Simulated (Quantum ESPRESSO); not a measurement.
**Single-point calculation, with input and output: MoTe$_{2}$ (part 1 of 3)**

MoTe$_{2}$ (P1, 6 atoms in the cell), computed with Kohn-Sham DFT of a periodic cell, PBE, SSSP 1.3 efficiency PBE, no spin polarisation (Quantum ESPRESSO 7.5).

The structure derives from an entry of the Crystallography Open Database.

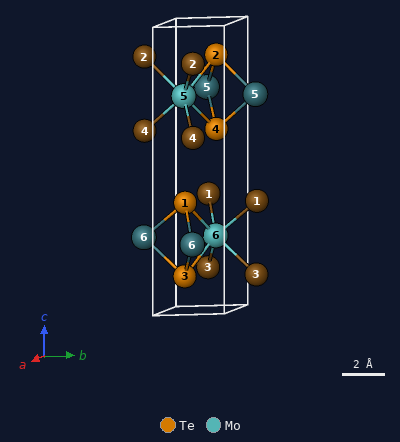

*The structure (ball-and-stick view of the cell of the calculation, seen slightly off an axis; neighbours outside the cell are drawn fainter; atoms are numbered from 1 in the order of the input).*

Near neighbours in the crystal (not all of them lie inside the picture): Te has 3 Mo at 2.63 to 2.77 Å; Mo has 6 Te at 2.63 to 2.77 Å.

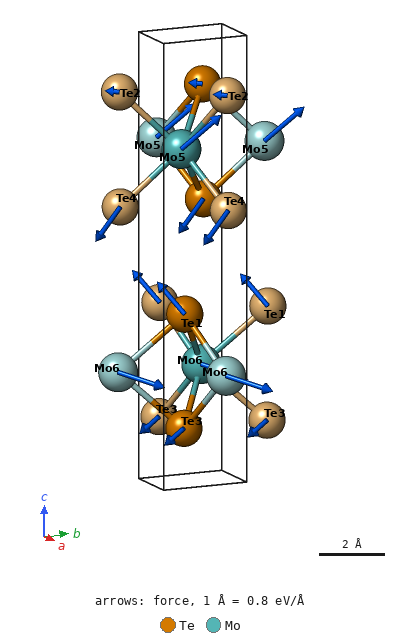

*Forces on the atoms as blue arrows (ball-and-stick view of the cell of the calculation, seen slightly off an axis; neighbours outside the cell are drawn fainter; atoms are numbered from 1 in the order of the input).*

The largest act on Mo5, Mo6 (1.36 eV/Å); Te4 (1.12 eV/Å); Te1 (1.10 eV/Å); Te3 (0.73 eV/Å). The geometry is not a stationary point of this energy.

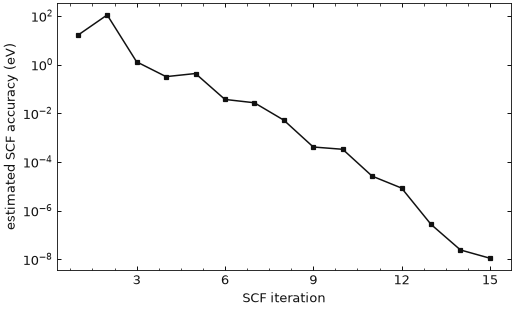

*Convergence of the self-consistent field: estimated SCF accuracy against the iteration.*

The field takes 15 iterations in all.

The input that produced these results follows, with the program's output.

## The input
```
&CONTROL
  calculation = 'scf'
  prefix = 'pwscf'
  outdir = './tmp'
  pseudo_dir = './pseudo'
  tprnfor = .true.
  tstress = .true.
  disk_io = 'nowf'
/
&SYSTEM
  ibrav = 0
  nat = 6
  ntyp = 2
  ecutwfc = 60
  ecutrho = 440
  nbnd = 36
  occupations = 'smearing'
  smearing = 'fd'
  degauss = 0.00367493
/
&ELECTRONS
  conv_thr = 1.2d-09
  electron_maxstep = 120
  mixing_beta = 0.5
/
ATOMIC_SPECIES
Te   127.6000 Te_pbe_v1.uspp.F.UPF
Mo    95.9500 Mo_ONCV_PBE-1.0.oncvpsp.upf
CELL_PARAMETERS angstrom
   3.5182000000    0.0000000000    0.0000000000
  -1.7591000000    3.0468505756    0.0000000000
   0.0000000000    0.0000000000   13.9736000000
ATOMIC_POSITIONS crystal
Te     0.6822110000    0.3500440000    0.3794080000
Te     0.3326170000    0.6686400000    0.8801280000
Te     0.6757690000    0.3414140000    0.1238430000
Te     0.3448300000    0.6749580000    0.6230410000
Mo     0.6528290000    0.3186500000    0.7488880000
Mo     0.3194740000    0.6567010000    0.2524740000
K_POINTS automatic
9 9 2 0 0 0
```

Launched with:
```bash
OMP_NUM_THREADS=1 mpirun -n 2 pw.x -nk 2 -in pw.in > pw.out
```

## Output
```
This program is part of the open-source Quantum ESPRESSO suite
     for quantum simulation of materials; please cite
         "P. Giannozzi et al., J. Phys.:Condens. Matter 21 395502 (2009);
         "P. Giannozzi et al., J. Phys.:Condens. Matter 29 465901 (2017);
         "P. Giannozzi et al., J. Chem. Phys. 152 154105 (2020);
          URL
     in publications or presentations arising from this work. More details at

     K-points division:     npool     =       2
     Subspace diagonalization in iterative solution of the eigenvalue problem:
     a serial algorithm will be used

     G-vector sticks info
     --------------------
     sticks:   dense  smooth     PW     G-vecs:    dense   smooth      PW
     Sum        1345     745    211               157485    63503   10109

     Using Slab Decomposition

     bravais-lattice index     =            0
     lattice parameter (alat)  =       6.6484  a.u.
     unit-cell volume          =    1010.8264 (a.u.)^3
     number of atoms/cell      =            6
     number of atomic types    =            2
     number of electrons       =        52.00
     number of Kohn-Sham states=           36
     kinetic-energy cutoff     =      60.0000  Ry
     charge density cutoff     =     440.0000  Ry
     scf convergence threshold =      1.2E-09
     mixing beta               =       0.5000
     number of iterations used =            8  plain     mixing
     Exchange-correlation= PBE
                           (   1   4   3   4   0   0   0)

     celldm(1)=   6.648434  celldm(2)=   0.000000  celldm(3)=   0.000000
     celldm(4)=   0.000000  celldm(5)=   0.000000  celldm(6)=   0.000000

     crystal axes: (cart. coord. in units of alat)
               a(1) = (   1.000000   0.000000   0.000000 )
               a(2) = (  -0.500000   0.866025   0.000000 )
               a(3) = (   0.000000   0.000000   3.971804 )

     reciprocal axes: (cart. coord. in units 2 pi/alat)
               b(1) = (  1.000000  0.577350 -0.000000 )
               b(2) = (  0.000000  1.154701  0.000000 )
               b(3) = (  0.000000 -0.000000  0.251775 )

     PseudoPot. # 1 for Te read from file:
     Te_pbe_v1.uspp.F.UPF
     Pseudo is Ultrasoft + core correction, Zval =  6.0
     Generated by new atomic code, or converted to UPF format
     Using radial grid of  891 points,  5 beta functions with:
                l(1) =   0
                l(2) =   0
                l(3) =   1
                l(4) =   1
                l(5) =   2
     Q(r) pseudized with  6 coefficients,  rinner =    1.800   1.800   1.800
                                                       1.800   1.800

     PseudoPot. # 2 for Mo read from file:
     Mo_ONCV_PBE-1.0.oncvpsp.upf
     Pseudo is Norm-conserving, Zval = 14.0
     Generated using ONCVPSP code by D. R. Hamann
     Using radial grid of 1526 points,  6 beta functions with:
                l(1) =   0
                l(2) =   0
                l(3) =   1
                l(4) =   1
                l(5) =   2
                l(6) =   2

     atomic species   valence    mass     pseudopotential
     Te                6.00   127.60000     Te( 1.00)
     Mo               14.00    95.95000     Mo( 1.00)

     No symmetry found

   Cartesian axes

     site n.     atom                  positions (alat units)
         1        Te     tau(   1) = (   0.5071890   0.3031470   1.5069341  )
         2        Te     tau(   2) = (  -0.0017030   0.5790592   3.4956957  )
         3        Te     tau(   3) = (   0.5050620   0.2956732   0.4918801  )
         4        Te     tau(   4) = (   0.0073510   0.5845308   2.4745966  )
         5        Mo     tau(   5) = (   0.4935040   0.2759590   2.9744362  )
         6        Mo     tau(   6) = (  -0.0088765   0.5687197   1.0027772  )

     number of k points=    82  Fermi-Dirac smearing, width (Ry)=  0.0037
                       cart. coord. in units 2pi/alat
        k(    1) = (   0.0000000   0.0000000   0.0000000), wk =   0.0123457
        k(    2) = (   0.0000000   0.0000000  -0.1258874), wk =   0.0123457
        k(    3) = (   0.0000000   0.1283001   0.0000000), wk =   0.0246914
        k(    4) = (   0.0000000   0.1283001  -0.1258874), wk =   0.0246914
        k(    5) = (   0.0000000   0.2566001   0.0000000), wk =   0.0246914
        k(    6) = (   0.0000000   0.2566001  -0.1258874), wk =   0.0246914
        k(    7) = (   0.0000000   0.3849002   0.0000000), wk =   0.0246914
        k(    8) = (   0.0000000   0.3849002  -0.1258874), wk =   0.0246914
        k(    9) = (   0.0000000   0.5132002   0.0000000), wk =   0.0246914
        k(   10) = (   0.0000000   0.5132002  -0.1258874), wk =   0.0246914
        k(   11) = (   0.1111111   0.1924501   0.0000000), wk =   0.0246914
        k(   12) = (   0.1111111   0.1924501  -0.1258874), wk =   0.0246914
        k(   13) = (   0.1111111   0.3207501   0.0000000), wk =   0.0246914
        k(   14) = (   0.1111111   0.3207501  -0.1258874), wk =   0.0246914
        k(   15) = (   0.1111111   0.4490502   0.0000000), wk =   0.0246914
        k(   16) = (   0.1111111   0.4490502  -0.1258874), wk =   0.0246914
        k(   17) = (   0.1111111   0.5773503   0.0000000), wk =   0.0246914
        k(   18) = (   0.1111111   0.5773503  -0.1258874), wk =   0.0246914
        k(   19) = (   0.2222222   0.3849002   0.0000000), wk =   0.0246914
        k(   20) = (   0.2222222   0.3849002  -0.1258874), wk =   0.0246914
        k(   21) = (   0.2222222   0.5132002   0.0000000), wk =   0.0246914
        k(   22) = (   0.2222222   0.5132002  -0.1258874), wk =   0.0246914
        k(   23) = (   0.3333333   0.5773503   0.0000000), wk =   0.0246914
        k(   24) = (   0.3333333   0.5773503  -0.1258874), wk =   0.0246914
        k(   25) = (  -0.1111111   0.0641500   0.0000000), wk =   0.0246914
        k(   26) = (   0.1111111   0.0641500   0.0000000), wk =   0.0246914
        k(   27) = (  -0.1111111   0.0641500  -0.1258874), wk =   0.0246914
        k(   28) = (   0.1111111   0.0641500  -0.1258874), wk =   0.0246914
        k(   29) = (  -0.2222222   0.1283001   0.0000000), wk =   0.0246914
        k(   30) = (   0.2222222   0.1283001   0.0000000), wk =   0.0246914
        k(   31) = (  -0.2222222   0.1283001  -0.1258874), wk =   0.0246914
        k(   32) = (   0.2222222   0.1283001  -0.1258874), wk =   0.0246914
        k(   33) = (  -0.3333333   0.1924501   0.0000000), wk =   0.0246914
        k(   34) = (   0.3333333   0.1924501   0.0000000), wk =   0.0246914
        k(   35) = (  -0.3333333   0.1924501  -0.1258874), wk =   0.0246914
        k(   36) = (   0.3333333   0.1924501  -0.1258874), wk =   0.0246914
        k(   37) = (  -0.4444444   0.2566001   0.0000000), wk =   0.0246914
        k(   38) = (   0.4444444   0.2566001   0.0000000), wk =   0.0246914
        k(   39) = (  -0.4444444   0.2566001  -0.1258874), wk =   0.0246914
        k(   40) = (   0.4444444   0.2566001  -0.1258874), wk =   0.0246914
        k(   41) = (  -0.1111111   0.1924501   0.0000000), wk =   0.0246914
        k(   42) = (   0.2222222  -0.0000000   0.0000000), wk =   0.0246914
        k(   43) = (  -0.1111111   0.1924501   0.1258874), wk =   0.0246914
        k(   44) = (   0.2222222  -0.0000000  -0.1258874), wk =   0.0246914
        k(   45) = (  -0.1111111   0.3207501   0.0000000), wk =   0.0246914
        k(   46) = (  -0.2222222   0.2566001   0.0000000), wk =   0.0246914
        k(   47) = (   0.3333333   0.0641500   0.0000000), wk =   0.0246914
        k(   48) = (  -0.2222222  -0.2566001   0.0000000), wk =   0.0246914
        k(   49) = (   0.3333333  -0.0641500   0.0000000), wk =   0.0246914
        k(   50) = (  -0.1111111   0.3207501   0.1258874), wk =   0.0246914
        k(   51) = (  -0.2222222   0.2566001  -0.1258874), wk =   0.0246914
        k(   52) = (   0.3333333   0.0641500  -0.1258874), wk =   0.0246914
        k(   53) = (  -0.2222222  -0.2566001   0.1258874), wk =   0.0246914
        k(   54) = (   0.3333333  -0.0641500   0.1258874), wk =   0.0246914
        k(   55) = (  -0.1111111   0.4490502   0.0000000), wk =   0.0246914
        k(   56) = (  -0.3333333   0.3207501   0.0000000), wk =   0.0246914
        k(   57) = (   0.4444444   0.1283001   0.0000000), wk =   0.0246914
        k(   58) = (  -0.3333333  -0.3207501   0.0000000), wk =   0.0246914
        k(   59) = (   0.4444444  -0.1283001   0.0000000), wk =   0.0246914
        k(   60) = (  -0.1111111   0.4490502   0.1258874), wk =   0.0246914
        k(   61) = (  -0.3333333   0.3207501  -0.1258874), wk =   0.0246914
        k(   62) = (   0.4444444   0.1283001  -0.1258874), wk =   0.0246914
        k(   63) = (  -0.3333333  -0.3207501   0.1258874), wk =   0.0246914
        k(   64) = (   0.4444444  -0.1283001   0.1258874), wk =   0.0246914
        k(   65) = (  -0.4444444   0.3849002   0.0000000), wk =   0.0246914
        k(   66) = (   0.5555556   0.1924501   0.0000000), wk =   0.0246914
        k(   67) = (  -0.4444444   0.3849002  -0.1258874), wk =   0.0246914
        k(   68) = (   0.5555556   0.1924501  -0.1258874), wk =   0.0246914
        k(   69) = (  -0.2222222   0.3849002   0.0000000), wk =   0.0246914
        k(   70) = (   0.4444444  -0.0000000   0.0000000), wk =   0.0246914
        k(   71) = (  -0.2222222   0.3849002   0.1258874), wk =   0.0246914
        k(   72) = (   0.4444444  -0.0000000  -0.1258874), wk =   0.0246914
        k(   73) = (  -0.2222222   0.5132002   0.0000000), wk =   0.0246914
        k(   74) = (  -0.3333333   0.4490502   0.0000000), wk =   0.0246914
        k(   75) = (   0.5555556   0.0641500   0.0000000), wk =   0.0246914
        k(   76) = (  -0.3333333  -0.4490502   0.0000000), wk =   0.0246914
        k(   77) = (   0.5555556  -0.0641500   0.0000000), wk =   0.0246914
        k(   78) = (  -0.2222222   0.5132002   0.1258874), wk =   0.0246914
        k(   79) = (  -0.3333333   0.4490502  -0.1258874), wk =   0.0246914
        k(   80) = (   0.5555556   0.0641500  -0.1258874), wk =   0.0246914
        k(   81) = (  -0.3333333  -0.4490502   0.1258874), wk =   0.0246914
        k(   82) = (   0.5555556  -0.0641500   0.1258874), wk =   0.0246914

     Dense  grid:   157485 G-vectors     FFT dimensions: (  45,  45, 180)

     Smooth grid:    63503 G-vectors     FFT dimensions: (  36,  36, 135)

     Initial potential from superposition of free atoms

     starting charge      51.9972, renormalised to      52.0000
     Starting wfcs are   36 randomized atomic wfcs

     Self-consistent Calculation

     iteration #  1     ecut=    60.00 Ry     beta= 0.50
     Davidson diagonalization with overlap
     ethr =  1.00E-02,  avg # of iterations =  3.5

     total energy              =    -379.68576416 Ry
     estimated scf accuracy    <       1.21019673 Ry

     iteration #  2     ecut=    60.00 Ry     beta= 0.50
     Davidson diagonalization with overlap
     ethr =  2.33E-03,  avg # of iterations =  3.2

     total energy              =    -379.57389424 Ry
     estimated scf accuracy    <       8.01126863 Ry

     iteration #  3     ecut=    60.00 Ry     beta= 0.50
     Davidson diagonalization with overlap
     ethr =  2.33E-03,  avg # of iterations =  2.3

     total energy              =    -380.36538029 Ry
     estimated scf accuracy    <       0.09695380 Ry

     iteration #  4     ecut=    60.00 Ry     beta= 0.50
     Davidson diagonalization with overlap
     ethr =  1.86E-04,  avg # of iterations =  3.7

     total energy              =    -380.36819997 Ry
     estimated scf accuracy    <       0.02373826 Ry

     iteration #  5     ecut=    60.00 Ry     beta= 0.50
     Davidson diagonalization with overlap
     ethr =  4.57E-05,  avg # of iterations =  4.5

     total energy              =    -380.37273683 Ry
     estimated scf accuracy    <       0.03185068 Ry

     iteration #  6     ecut=    60.00 Ry     beta= 0.50
     Davidson diagonalization with overlap
     ethr =  4.57E-05,  avg # of iterations =  1.7

     total energy              =    -380.37424293 Ry
     estimated scf accuracy    <       0.00271027 Ry

     iteration #  7     ecut=    60.00 Ry     beta= 0.50
     Davidson diagonalization with overlap
     ethr =  5.21E-06,  avg # of iterations =  4.8

     total energy              =    -380.37418600 Ry
     estimated scf accuracy    <       0.00195064 Ry

     iteration #  8     ecut=    60.00 Ry     beta= 0.50
     Davidson diagonalization with overlap
     ethr =  3.75E-06,  avg # of iterations =  1.9

     total energy              =    -380.37427611 Ry
     estimated scf accuracy    <       0.00038131 Ry

     iteration #  9     ecut=    60.00 Ry     beta= 0.50
     Davidson diagonalization with overlap
     ethr =  7.33E-07,  avg # of iterations =  2.0

     total energy              =    -380.37431723 Ry
     estimated scf accuracy    <       0.00002981 Ry

     iteration # 10     ecut=    60.00 Ry     beta= 0.50
     Davidson diagonalization with overlap
     ethr =  5.73E-08,  avg # of iterations =  3.2

     total energy              =    -380.37431866 Ry
     estimated scf accuracy    <       0.00002446 Ry

     iteration # 11     ecut=    60.00 Ry     beta= 0.50
     Davidson diagonalization with overlap
     ethr =  4.70E-08,  avg # of iterations =  2.0

     total energy              =    -380.37432216 Ry
     estimated scf accuracy    <       0.00000188 Ry

     iteration # 12     ecut=    60.00 Ry     beta= 0.50
     Davidson diagonalization with overlap
     ethr =  3.62E-09,  avg # of iterations =  1.4

     total energy              =    -380.37432216 Ry
     estimated scf accuracy    <       0.00000062 Ry

     iteration # 13     ecut=    60.00 Ry     beta= 0.50
     Davidson diagonalization with overlap
     ethr =  1.19E-09,  avg # of iterations =  2.0

     total energy              =    -380.37432223 Ry
     estimated scf accuracy    <       0.00000002 Ry

     iteration # 14     ecut=    60.00 Ry     beta= 0.50
     Davidson diagonalization with overlap
     ethr =  4.80E-11,  avg # of iterations =  4.5

     total energy              =    -380.37432225 Ry
     estimated scf accuracy    <          1.8E-09 Ry

     iteration # 15     ecut=    60.00 Ry     beta= 0.50
     Davidson diagonalization with overlap
     ethr =  3.46E-12,  avg # of iterations =  3.1

     End of self-consistent calculation

          k = 0.0000 0.0000 0.0000 (  7967 PWs)   bands (ev):

   -50.7905 -50.7875 -24.9561 -24.9495 -24.8470 -24.8361 -24.8215 -24.8160
    -3.0287  -2.7233  -2.1396  -1.6583   4.1370   5.3881   6.9651   8.0963
     8.1536   8.2226   8.2446   8.7385   8.8374   9.0267   9.2089   9.2179
     9.7196  10.1484  12.7415  12.7955  13.0881  13.1118  13.3137  13.3323
    13.4671  13.5147  15.8218  16.2422

          k = 0.0000 0.0000-0.1259 (  7914 PWs)   bands (ev):

   -50.7905 -50.7875 -24.9561 -24.9495 -24.8470 -24.8361 -24.8215 -24.8160
    -2.9259  -2.8920  -1.8759  -1.8626   4.6063   4.6426   7.9407   8.0624
     8.1067   8.1632   8.2291   8.2506   8.7494   8.8418   9.2099   9.2178
     9.9288  10.1208  12.7316  12.7804  13.1196  13.1776  13.2678  13.3166
    13.4711  13.4975  16.1089  16.1322

          k = 0.0000 0.1283 0.0000 (  7914 PWs)   bands (ev):
```

Time and hardware: the PBE single point behind this (6 atoms in its input) needed 2.9 min of wall time on 2 MPI ranks of Intel Xeon 6975P-C (Granite Rapids). The host was shared with other jobs, which can slow a run.
